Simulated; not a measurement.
This input was run:

```
crystal:
  lattice:
    - [2.6999279864, 0.0, -0.0087261848]
    - [0.0, 4.9966817124, 0.0]
    - [-2.6837781818, 0.0, 5.0055061528]
  atoms:
    - { symbol: W, position: [0.0, 0.5, 0.0] }
    - { symbol: W, position: [0.0, 0.0, 0.5] }
    - { symbol: O, position: [0.7195144486, 0.7195461364, 0.2195143046] }
    - { symbol: O, position: [0.2804855514, 0.2195461364, 0.2804856954] }
    - { symbol: O, position: [0.2804855514, 0.2804538636, 0.7804856954] }
    - { symbol: O, position: [0.7195144486, 0.7804538636, 0.7195143046] }
basis:
  ecutwfc: 420
kpoints:
  mp_grid: { grid: [14, 8, 14] }
  band_path:
    path:
      - [[0.0, 0.0, 0.0], [1.0e-08, 0.0, 0.50000621], [1.0e-08, 0.49999378, 0.50000621], [0.0, 0.0, 0.0], [0.5, 0.0, -0.5], [0.50000001, 0.0, 6.21e-06], [0.50000001, 0.49999378, 6.21e-06], [0.5, 0.0, -0.5]]
      - [[1.0e-08, 0.0, 0.50000621], [0.50000001, 0.0, 6.21e-06]]
      - [[1.0e-08, 0.49999378, 0.50000621], [0.50000001, 0.49999378, 6.21e-06]]
    npoints: 14
hamiltonian:
  xc: pbe
scf:
  occupations: { method: gaussian, width: 0.1 }
  n_extra_bands: 15
output:
  forces: true
  stress: true
  eigenvalues: true
  populations: true
  dos: { projected: true, de: 0.02, nscf_kmesh: { grid: [21, 12, 21] } }
  bader: true
  write_density: true
  write_potential: true
  elf: true
  volumetric_format: npy
```

Run as:
```bash
dft run input.yaml --threads 1 --pin off --max-ram 2560MiB --backend cpu --events-out ev --progress --plain --runs-dir out
```

Predict the main features of the band structure and density of states. The path is Γ–X–M–Γ–Z–R–A–Z|X–R|M–A.

A metal: 3 bands cross the Fermi level along this path. The last band that the electron count would fill rises to 0.48 eV above the Fermi level between Γ and Z, leaving holes there, and the next band dips to 0.51 eV below it between Γ and Z, holding electrons: an overlap of 0.99 eV. Bands cross the Fermi level on Γ–X, M–Γ, Γ–Z, Z–R, A–Z and M–A, and not on X–M, R–A and X–R. At A the nearest levels lie 0.20 eV below and 0.57 eV above the Fermi level.

Spin-orbit coupling is left out, which matters for W.

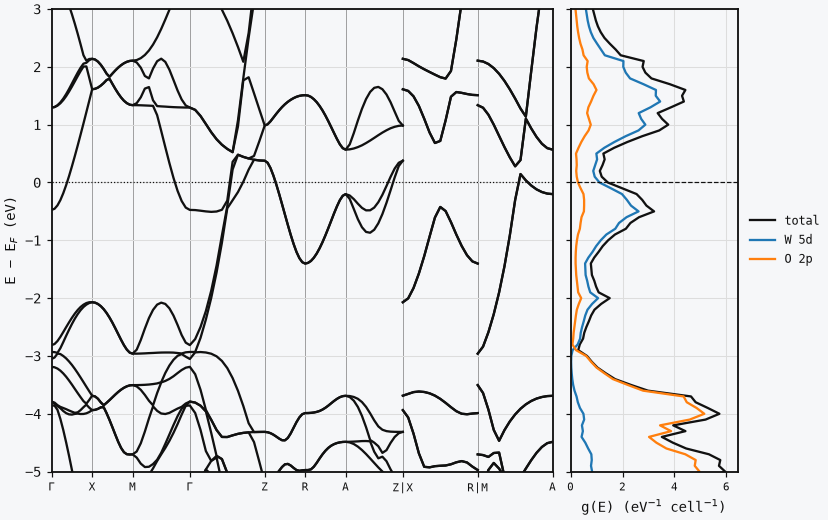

Band structure and density of states. Energies are counted from the Fermi level. The partial curves are projected on Löwdin-orthogonalised atomic shells.

Cost: a run of the PBE single point behind this (6 atoms in its input) needed 3.1 min of wall time on one thread of Intel Xeon Platinum 8488C (Sapphire Rapids), with a peak memory of 1.5 GiB. The host was shared with other jobs. The program was a development build.
